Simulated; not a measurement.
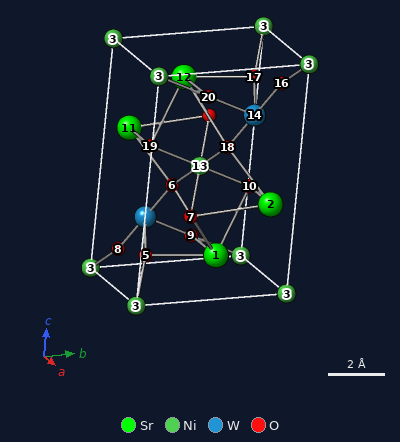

The structure as given in the input (ball-and-stick view of the reduced cell, seen slightly off an axis; atoms are numbered from 1 in the order of the input).

Sr₂NiWO₆: band-structure calculation (part 1 of 2)

- system: Sr₂NiWO₆ (20 atoms in the cell)
- method: DFT PBE+U, scalar-relativistic, plane waves, PAW, Ueff = 6.2 eV on Ni d, spin-polarised

The structure derives from an entry of the Crystallography Open Database. Figures and captions count atoms from 1; the log counts them from 0 in places.

What the program printed:
```
Sr: projections on atomic orbitals take those of the free atom [Ar 3d10] 4s2 4p6 5s2, of charge +0.00 (hamiltonian.pseudopotentials.projection_atoms); the dataset's partial waves leave at most 2.8e-6 of an orbital's norm unspanned inside its sphere
Ni: projections on atomic orbitals take those of the free atom [Ne] 3s2 3p6 3d8 4s2, of charge +0.00 (hamiltonian.pseudopotentials.projection_atoms); the dataset's partial waves leave at most 1.6e-6 of an orbital's norm unspanned inside its sphere
W: projections on atomic orbitals take those of the free atom [Kr 4d10 4f14] 5s2 5p6 5d4 6s2, of charge +0.00 (hamiltonian.pseudopotentials.projection_atoms); the dataset's partial waves leave at most 6.5e-5 of an orbital's norm unspanned inside its sphere
O: projections on atomic orbitals take those of the free atom [He] 2s2 2p4, of charge +0.00 (hamiltonian.pseudopotentials.projection_atoms); the dataset's partial waves leave at most 1.9e-8 of an orbital's norm unspanned inside its sphere
scf.n_extra_bands = 61 over 88 filled bands (N_el = 176.0): the run solves 149 bands
Engine: dft, x86_64-unknown-linux-gnu
Pseudopotentials: kind: paw
Pseudopotential: Sr, paw, valence charge 10, recommended cutoff 420 eV (normal), Sr.paw
Pseudopotential: Ni, paw, valence charge 18, recommended cutoff 420 eV (normal), Ni.paw
Pseudopotential: W, paw, valence charge 14, recommended cutoff 420 eV (normal), W.paw
Pseudopotential: O, paw, valence charge 6, recommended cutoff 420 eV (normal), O.paw
Functional definition: PBE
  parameter kappa = 0.804
  parameter beta = 0.06672455060314922
  exchange = pbe_x(kappa = kappa, mu = beta*pi^2/3)
  correlation = pbe_c(beta = beta)
Crystal: 20 atoms, lattice volume = 253.743 Å³
Basis set: ecut = 420 eV, 4965 PW (Γ), exchange–correlation on 80×80×144 points (8 copies of the dense FFT grid, shifted against one another)
Bands: 149, of which v1, the nominal top of the filled ones, is band 88 counted from 1 (87 counted from 0)
Symmetry: 2 space group operations
Space group: P-1 (ITA 2), of the structure as read, at distance tolerance 6.3e-5 Å
Magnetic group: BNS 2.7 (UNI 7), of the structure as read, at distance tolerance 6.3e-5 Å
k-points: 20 of 32
Non-local potential: Sr, projectors of the file, l = 0: 3, l = 1: 2, l = 2: 2
Non-local potential: Ni, projectors of the file, l = 0: 3, l = 1: 2, l = 2: 3, l = 3: 1
Non-local potential: W, projectors of the file, l = 0: 3, l = 1: 2, l = 2: 2, l = 3: 1
Non-local potential: O, projectors of the file, l = 0: 2, l = 1: 2, l = 2: 1
PAW form: soft (Blöchl's): semilocal exchange-correlation on the pseudo side does not see the compensation charge
PAW one-centre angular grid: Sr, 110 points (default); XC on 64 Gauss nodes
PAW one-centre angular grid: Ni, 590 points (default); XC on 64 Gauss nodes
PAW one-centre angular grid: W, 590 points (default); XC on 64 Gauss nodes
PAW one-centre angular grid: O, 110 points (default); XC on 64 Gauss nodes
Initial density: read from a saved state, or passed on in memory by an earlier SCF of this step, an earlier step, the calling program or the single point that the run made first
Stability of the state it starts from, as read at its close in the collinear treatment: not read negative (Ritz values of 1 − χ₀K, real part plus size of imaginary part, from 0.13 to 0.14, by its mixing steps under the symmetry group of the SCF that read it); its run was given moments
Starting moments: Σ|m| = 3.8 μB on 2 of 20 sites; this step starts from the density that it was given
Initial wavefunctions: pseudopotential atomic-orbital guess
Functional: x = pbe(κ = 0.804, μ = 0.2195149727645171), c = pbe(β = 0.06672455060314922)
the translation (0.5, 0.5, 0.5) carries every atom to within crystal.symmetry.tolerance of an atom of its element with the starting moment reversed, but both spin channels are solved: the run starts from a saved state that isn't shown to keep it, or this solve from the single point that its walk made first
iter 1 solved again at ethr=9.67e-7 eV; its pass at ethr=3.10e-3 eV (dr2=1.70e-3 eV) is discarded
SCF iter   1: F=—  HF=-53449.686593 eV  |F-HF|=—  |Δ(HF+E_count)|=         —  Δρ=8.64e-7 (↑8.64e-7 ↓8.51e-7)  dr2=8.31e-9  dr2_m=3.86e-11  M=0.000 μB ∫|m|=4.007 μB  β_m=0.30  ethr=9.67e-7  ⟨swp⟩=6.3  Hψ=45876  notcnv=0  defer=2
eigensolver tolerance schedule: the retry pair's looser diagonalisation over-reported the residual by 204664.42 of it (diagonalisation noise at an unbounded share of the residual, at the tolerance the schedule requests for it); recorded, not acted on — ethr = c·dr2/N_el stays at c = 1.0e-1
preconditioner: auto → Resta (q_TF=auto, 2.567 Å⁻¹)  ε∞=3.4  [insulator: Δε(μ)=3.277 eV  Ē_g=17.632 eV  σ=0.050 eV  W_gap=1.00  n_scr=60 (ndim 8)  ℏωp=27.2 eV  f_vac=0.005  D(μ)=0.00/eV (n_scr^D=0)  ε∞_Penn≈3.4]
spin=Collinear: Resta preconditioning applied to the charge; magnetization (m = ρ↑ − ρ↓) channel mixes plain (no charge-response kernel on spin).
SCF iter   2: F=—  HF=-53449.686969 eV  |F-HF|=—  |Δ(HF+E_count)|=   3.77e-4  Δρ=3.23e-7 (↑3.13e-7 ↓3.23e-7)  dr2=1.10e-9  dr2_m=4.21e-12  M=0.000 μB ∫|m|=4.007 μB  β_m=0.26  ethr=4.72e-12  ⟨swp⟩=12.1  Hψ=36530  notcnv=0
SCF iter   3: F=-53449.686969 eV  HF=-53449.686969 eV  |F-HF|=4.07e-10  |Δ(HF+E_count)|=  2.04e-10  Δρ=2.31e-7 (↑2.22e-7 ↓2.31e-7)  dr2=5.66e-10  dr2_m=3.17e-12  M=0.000 μB ∫|m|=4.007 μB  ethr=1.00e-12  ⟨swp⟩=1.0  Hψ=12172  notcnv=0
SCF 1 converged in 3 iterations: F = -53449.686969 eV  dr2 = 5.66e-10
  greatest PAW one-centre occupation: 1.002 electrons in one spin orbital (limit 2), on the Ni atom at site 2 (counted from 0), in its partial waves of l = 1
NSCF: frozen V_eff on 94 k-points
the translation (0.5, 0.5, 0.5) carries every atom to within crystal.symmetry.tolerance of an atom of its element with the starting moment reversed, but both spin channels are solved: the SCF whose density it solves on was not solved under it
NSCF: frozen V_eff on 56 k-points
the translation (0.5, 0.5, 0.5) carries every atom to within crystal.symmetry.tolerance of an atom of its element with the starting moment reversed, but both spin channels are solved: the SCF whose density it solves on was not solved under it
SCF converged after 3 iterations
Magnetization: 0.0000 μB (88.0000 up, 88.0000 down)
Absolute magnetization: 4.0078 μB (∫|ρ↑−ρ↓|, with the PAW one-centre terms)
Spin contamination: 1.9979 ħ² per cell (⟨S²⟩ above its minimum at these occupations)
Per-site moments (μB) at R_I (Å): [(-0.0002399214069616179, 1.0744513138888314), (0.00023992809414217716, 1.0744516153191084), (1.7280323301850855, 0.8634024257180142), (2.851570626672669e-8, 0.7964362441523904), (0.02485010178813825, 0.7964386047360237), (-0.022507418775327193, 0.7964362441523904), (-0.024850132217355016, 0.7964385848344427), (0.02250732882946609, 0.7964362789670072), (0.023766681382785614, 0.7975200785995569), (-0.02376671282015886, 0.7975200774354035), (0.00023992809414208287, 1.0744516153191086), (-0.00023992140696140116, 1.0744513138888314), (-1.728032329607972, 0.8634024160749231), (2.8515706275231773e-8, 0.7964362441523904), (-0.024850132217355006, 0.7964385848344429), (0.022507328829465892, 0.7964362789670075), (0.024850101788138335, 0.7964386047360238), (-0.02250741877532718, 0.7964362441523904), (-0.02376671282015888, 0.7975200774354038), (0.023766681382785614, 0.7975200785995569)]
Free energy (F): -53449.686969 eV
Harris-Foulkes:  -53449.686969 eV  (|F-HF|=4.07e-10)
Internal energy: -53449.686969 eV  (E = F + TS)
E sigma→0 (E₀):  -53449.686969 eV
Fermi energy:    11.169885 eV
--- Per-component energies (eV) ---
  E_band       = -1477.801848
  E_kinetic    = 4529.011346
  E_local      = -17683.817096  (includes V_loc(G=0)·N_el)
  E_nonlocal   = 2658.164829
  E_hartree    = 6712.227227
  E_xc         = -2281.493800
  E_vxc        = -2472.943428  (∫ρ·V_xc dr)
  E_hubbard    = 1.570204  (on-site DFT+U / exact-exchange correction)
  E_vhub       = -47.809255  (the Hubbard potential's part of the band-sum identity)
  E_paw        = -33057.269789  (= ΣΔE_a)
  E_vpaw       = -1884.894918  (= ΣTr[D̂ρ^β])
  E_aug_tail   = 0.030251  (compensation charges beyond the density's cutoff)
  E_ewald      = -14328.110140
  E_smearing   = -0.000000  (= −TS)
  E_closure    = -0.000000  (closes the sum)
  Σ components = -53449.686969   (vs F -53449.686969, Δ=0.00e0)
--- Forces (eV/Å), atoms counted from 1 ---
  atom   1  Sr    -0.00044755     0.00000417    -0.00052313
  atom   2  Sr     0.00045065    -0.00000458     0.00052699
  atom   3  Ni     0.00000000     0.00000000     0.00000000
  atom   4  W      0.00000478     0.00000042     0.00000294
  atom   5  O     -0.00148593     0.00015471     0.00026771
  atom   6  O     -0.00056166    -0.00212323    -0.00024217
  atom   7  O      0.00148390    -0.00015492    -0.00026886
  atom   8  O      0.00055894     0.00212428     0.00024196
  atom   9  O      0.00030902    -0.00003085    -0.00477206
  atom  10  O     -0.00030994     0.00003071     0.00476949
  atom  11  Sr    -0.00045065     0.00000458    -0.00052699
  atom  12  Sr     0.00044755    -0.00000417     0.00052313
  atom  13  Ni     0.00000000     0.00000000     0.00000000
  atom  14  W     -0.00000478    -0.00000042    -0.00000294
  atom  15  O     -0.00148390     0.00015492     0.00026886
  atom  16  O     -0.00055894    -0.00212428    -0.00024196
  atom  17  O      0.00148593    -0.00015471    -0.00026771
  atom  18  O      0.00056166     0.00212323     0.00024217
  atom  19  O      0.00030994    -0.00003071    -0.00476949
  atom  20  O     -0.00030902     0.00003085     0.00477206
  max |Σ_I F_I| component: 2.57e-19 eV/Å
--- Stress (GPa, compression-positive) ---
       -0.001916      -0.000095       0.000288
       -0.000096      -0.006376      -0.000581
        0.000288      -0.000581      -0.025108
  P = ⅓ Tr σ = -0.0111 GPa (-0.111 kbar)
--- Band table (eV; the first three rows and the last of 40) ---
  k-point 0 ↑: bands = ["-94.1932", "-91.9313", "-64.7195", "-64.7195", "-54.5633", "-54.5495", "-54.5494", "-52.3526", "-52.3430", "-52.3429", "-28.9759", "-28.9757", "-28.9600", "-28.9596", "-28.9596", "-28.9595", "-22.9352", "-22.9100", "-22.9092", "-22.8870", "-7.8654", "-7.8085", "-7.1997", "-7.1928", "-7.1263", "-7.0588", "-6.9820", "-6.5993", "-6.4687", "-6.4686", "-6.4368", "-6.4168", "-5.1837", "-5.1837", "-4.9950", "-4.9193", "-4.9183", "-4.8439", "-4.8439", "-4.8172", "-4.7965", "-4.6826", "-4.6116", "-4.5455", "3.3515", "3.3627", "4.1569", "4.6465", "4.6868", "4.6980", "4.9257", "5.0521", "5.1201", "5.2326", "5.3664", "5.3919", "5.7743", "5.8367", "5.8435", "6.0171", "6.0679", "6.0904", "6.4640", "6.4717", "6.5210", "6.7642", "6.8076", "6.8079", "7.8436", "7.8947", "8.0313", "8.3661", "8.4605", "8.4749", "8.5833", "8.5834", "8.7651", "8.8657", "9.0271", "9.1025", "9.1114", "9.1523", "9.1530", "9.1934", "9.2081", "9.3286", "9.5312", "9.5313", "12.9947", "13.0035", "13.0082", "13.0084", "13.1010", "13.2835", "13.8025", "13.9102", "15.0987", "15.1600", "16.2267", "16.5495", "16.6257", "16.6265", "16.8189", "16.9012", "17.2023", "17.2600", "17.3254", "17.5268", "17.8874", "18.0359", "18.2242", "18.3016", "18.3018", "18.3829", "18.6456", "18.9400", "19.0758", "19.1718", "19.2442", "19.2578", "19.3578", "19.3847", "19.6108", "19.7081", "19.8354", "20.3430", "23.0652", "23.1443", "23.1448", "23.3752", "23.5516", "23.8619", "23.9239", "23.9469", "24.0141", "24.0430", "24.3252", "24.6561", "24.8321", "25.1227", "25.5247", "25.6053", "26.1145", "26.1166", "26.2929", "26.4165", "26.7277", "26.9194", "27.2351"]
  k-point 1 ↑: bands = ["-94.1932", "-91.9313", "-64.7195", "-64.7195", "-54.5633", "-54.5495", "-54.5494", "-52.3526", "-52.3430", "-52.3429", "-28.9759", "-28.9758", "-28.9598", "-28.9598", "-28.9597", "-28.9595", "-22.9271", "-22.9270", "-22.8938", "-22.8936", "-7.8615", "-7.8495", "-7.2073", "-7.1734", "-7.0583", "-7.0228", "-6.8015", "-6.7954", "-6.5486", "-6.5147", "-6.4633", "-6.4002", "-5.0907", "-5.0902", "-4.9940", "-4.9938", "-4.8360", "-4.8327", "-4.8137", "-4.8104", "-4.7354", "-4.7332", "-4.6773", "-4.6675", "3.3435", "3.3537", "4.4840", "4.5809", "4.6624", "4.6946", "4.7046", "5.1109", "5.1953", "5.2144", "5.2889", "5.3107", "5.7393", "5.7972", "5.8069", "6.0294", "6.0406", "6.0860", "6.3406", "6.3862", "6.5854", "6.7986", "7.1188", "7.1443", "7.8097", "7.8215", "8.2760", "8.3183", "8.3522", "8.3797", "8.4924", "8.5314", "8.6575", "8.6816", "8.8967", "8.9974", "9.1189", "9.1751", "9.2868", "9.3138", "9.3261", "9.3726", "9.4352", "9.4647", "12.9598", "13.0220", "13.0577", "13.0790", "13.1389", "13.2068", "13.7663", "13.9092", "15.7796", "15.7847", "15.9278", "15.9585", "16.6648", "16.6780", "16.9472", "16.9615", "17.0632", "17.0879", "17.1057", "17.1131", "18.2077", "18.2229", "18.3105", "18.3200", "18.3923", "18.4028", "18.7725", "18.8479", "18.8854", "18.9137", "19.0297", "19.0639", "19.1140", "19.1467", "19.8145", "20.0952", "20.3167", "20.3287", "22.4634", "22.5045", "23.4108", "23.4271", "23.6503", "23.6905", "24.0501", "24.1021", "24.1132", "24.1746", "24.4407", "24.4628", "25.0982", "25.1395", "25.7662", "25.7729", "26.2161", "26.2162", "26.2929", "26.3194", "27.4364", "27.4427", "27.6620"]
```

The run behind this (20 atoms in its input, 3 SCF iterations) took 47 s on 8 threads of Intel Xeon 6975P-C (Granite Rapids), with a peak memory of 5.3 GiB. Launch command: `dft run input.yaml --threads 8 --pin off --max-ram 22528MiB --backend cpu --events-out ev --progress --plain --runs-dir out`. The host was shared, so the time is rough. The program was a development build.
